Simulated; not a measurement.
Si$_{13}$Ge$_{2}$ (cell with a defect)

Input file:

```
crystal:
  lattice:
    - [-5.5004981341, 5.5004981341, 0.0]
    - [0.0, 5.5004981341, -5.5004981341]
    - [-5.5004981341, 0.0, -5.5004981341]
  atoms:
    - { symbol: Si, position: [0.1264522, 0.1264522, 0.6206433999] }
    - { symbol: Si, position: [0.0, 0.5, 0.0] }
    - { symbol: Si, position: [0.5, 0.0, 0.5] }
    - { symbol: Si, position: [0.0, 0.5, 0.5] }
    - { symbol: Si, position: [0.5, 0.0, 0.0] }
    - { symbol: Si, position: [0.5474863254, 0.5474863254, 0.1549372283] }
    - { symbol: Si, position: [0.0, 0.0, 0.5] }
    - { symbol: Si, position: [0.6264522, 0.6264522, 0.6264522] }
    - { symbol: Si, position: [0.1264522, 0.1264522, 0.1264522] }
    - { symbol: Si, position: [0.6264522, 0.1206433999, 0.6264522] }
    - { symbol: Si, position: [0.1264522, 0.6206433999, 0.1264522] }
    - { symbol: Si, position: [0.1206433999, 0.6264522, 0.6264522] }
    - { symbol: Si, position: [0.6206433999, 0.1264522, 0.1264522] }
    - { symbol: Ge, position: [0.0, 0.0, 0.0] }
    - { symbol: Ge, position: [0.5, 0.5, 0.5] }
basis:
  ecutwfc: 420
kpoints:
  mp_grid: { grid: [4, 4, 4] }
hamiltonian:
  xc: pbe
  pseudopotentials: { kind: paw, paw: { folder: soft_1 } }
scf:
  occupations: { method: gaussian, width: 0.05 }
output:
  forces: true
  stress: true
  eigenvalues: true
  write_density: true
  write_potential: true
  elf: true
  volumetric_format: npy
```

Run with:

```sh
dft run input.yaml --threads 4 --pin off --max-ram 8192MiB --backend cpu --events-out ev --progress --plain --runs-dir out
```

A point of a scan over the structure, not its minimum; changed on purpose from its base cell (Si vacancy; atom 6 moved 0.667 of the way to it and -0.500 A across, host rigid); not relaxed (largest force 1.9 eV/Å); computed pressure about −2 GPa in this cell; PAW files of the earlier set (soft_1).

Computed with an electronic-structure code, DFT PBE, scalar-relativistic, plane waves, PAW.

> What will maps of the valence pseudo-density and electron localisation function show?

Si–Si (2.37 Å): ρ at the midpoint is about 0.55 e/Å³; the ELF peaks at about 0.95 between the atoms.

> Does the calculation make it a metal, or give it a gap?

It has no gap at the Fermi level at this level of theory.

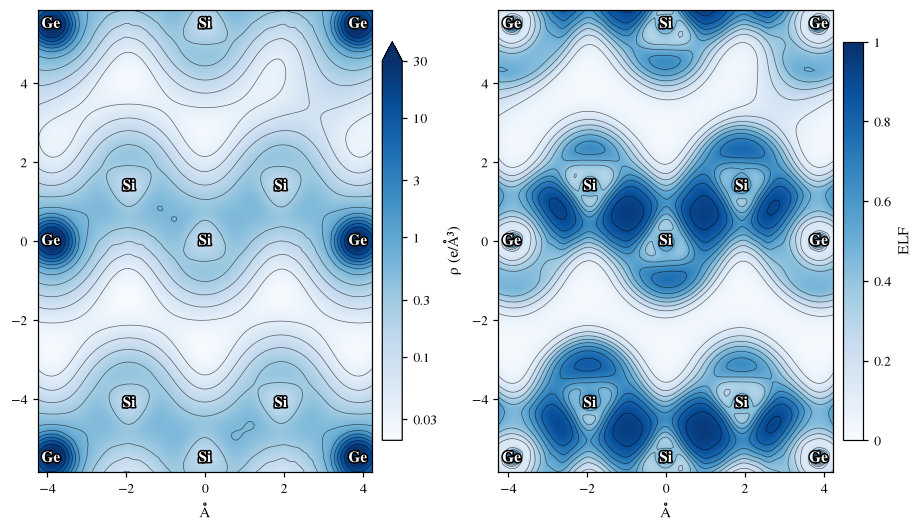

Computed valence pseudo-density and electron localisation function on the (101̄) plane of the calculation cell, in this order. 

Core electrons are frozen (PAW), and the valence fields are smoothed inside the atomic spheres.

Cost: a run of the PBE single point behind this (15 atoms in its input) needed 17 s on 4 threads of Arm Neoverse V1, with a peak memory of 0.93 GiB. The machine was shared, and the program was a development build.
